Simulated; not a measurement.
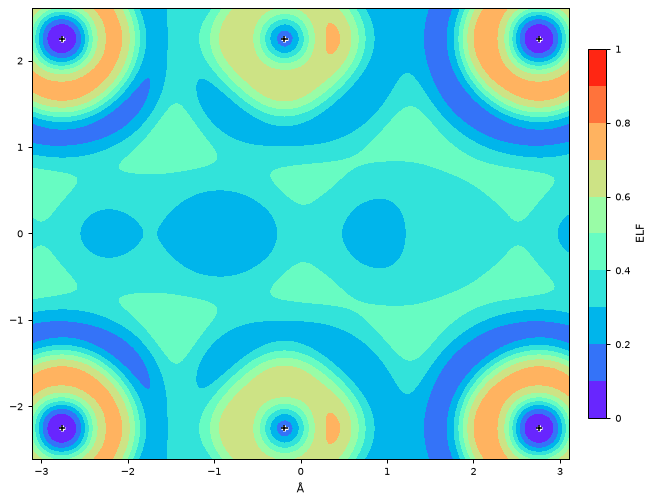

The ELF on a plane through atoms (crosses mark nuclei in the plane).

These are results of DFT r2SCAN, scalar-relativistic, plane waves, PAW, not measurements.

Candidates:
A. Ge, a = 3.99 Å, b = 4.02 Å, c = 5.66 Å, α = 90.00°, β = 90.00°, γ = 90.00°. Space group Imma; changed on purpose from its base cell (strain +0.0075 x Voigt [0, 0, 0, 0, 0, 1], atoms carried along).
B. TaRu, a = 4.51 Å, b = 4.51 Å, c = 5.52 Å, α = 90.00°, β = 90.00°, γ = 120.00°. Space group R3m; changed on purpose from its base cell (all Ru atoms moved +0.188 Å, as atom 2 towards its neighbour atom 1 (Ta) at 2.760 A); not relaxed (largest force 0.9 eV/Å); computed pressure about −5 GPa in this cell; computed without spin polarisation.

Which candidate gave the map?

Candidate B: TaRu on the (11̄0) plane of the conventional cell, which holds Ta and Ru. Ta–Ru (2.57 Å): the ELF is about 0.35 at the midpoint.

Run times: of two timed runs behind this (r2SCAN single point; inputs of 2 atoms), the shorter took 9.1 s of wall time and the longer 26 s, on one thread of Intel Xeon 6975P-C (Granite Rapids). The hosts were shared, and the program was a development build.
